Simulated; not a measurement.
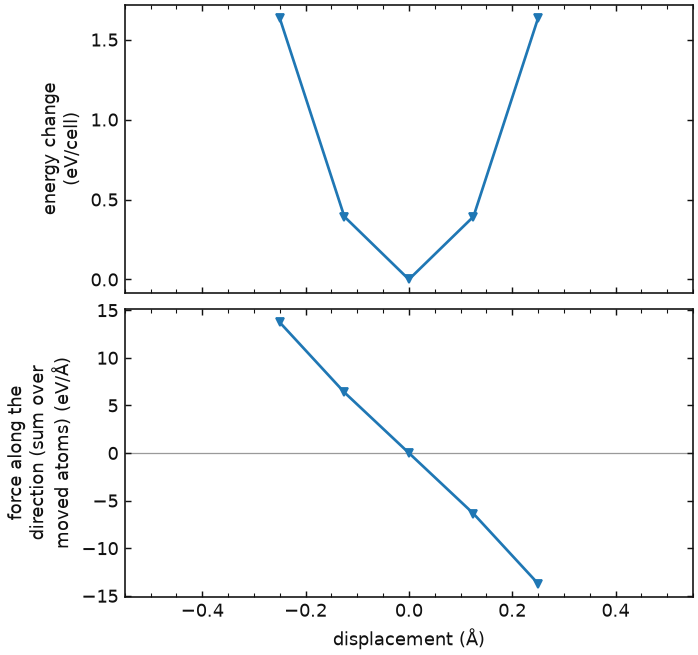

The plot gives the computed energy change and force along the direction (sum over moved atoms) against displacement for Al₂O₃, space group P-3m1 (No. 164).

The given structure:
```xyz
5
Lattice="3.0175 0.0000 0.0000 -1.5087 2.6132 0.0000 0.0000 0.0000 7.5746" Properties=species:S:1:pos:R:3 pbc="T T T"
Al    0.0000    0.0000    2.1054
Al    0.0000    0.0000    5.4693
O     0.0000    1.7421    1.5108
O     1.5087    0.8711    6.0638
O     0.0000    0.0000    3.7873
```

Method: all atoms of one element of a crystal moved along a line, all else fixed, by plane-wave density functional theory with PAW datasets, free energies less that of the undisturbed cell; scalar-relativistic. Level: PBE with D3(BJ), no spin polarisation.

- wave cutoff: 420 eV
- k mesh: 12×12×4
- occupations: Gaussian
- smearing width: 0.05 eV
- k shift: (0, 0, 0) (mesh steps)
- start: as given
- moved element: O
- direction: (0, −0.6077, 0.7941) (Cartesian unit vector)

The points at displacement −0.375, −0.125, 0.25 and 0.5 follow from computed ones by symmetry.

The points at displacement −0.5000 Å, −0.3750 Å, 0.3750 Å, 0.4375 Å and 0.5000 Å are left out of the plot. What values does the calculation give there?

| displacement (Å) | energy change (eV/cell) | force along the direction (sum over moved atoms) (eV/Å) |
| --- | --- | --- |
| −0.5000 | 7.46 | 34.5 |
| −0.3750 | 3.90 | 22.9 |
| 0.3750 | 3.90 | −22.9 |
| 0.4375 | 5.50 | −28.4 |
| 0.5000 | 7.46 | −34.5 |

Limits of the calculation: reference crystal is not relaxed.

Timing: 6 of the runs behind this (PBE+D3(BJ) single point; inputs of 5 atoms) needed 2.9 to 15 s of wall time each (median 12 s), on one thread (processor not recorded). The program was a development build.
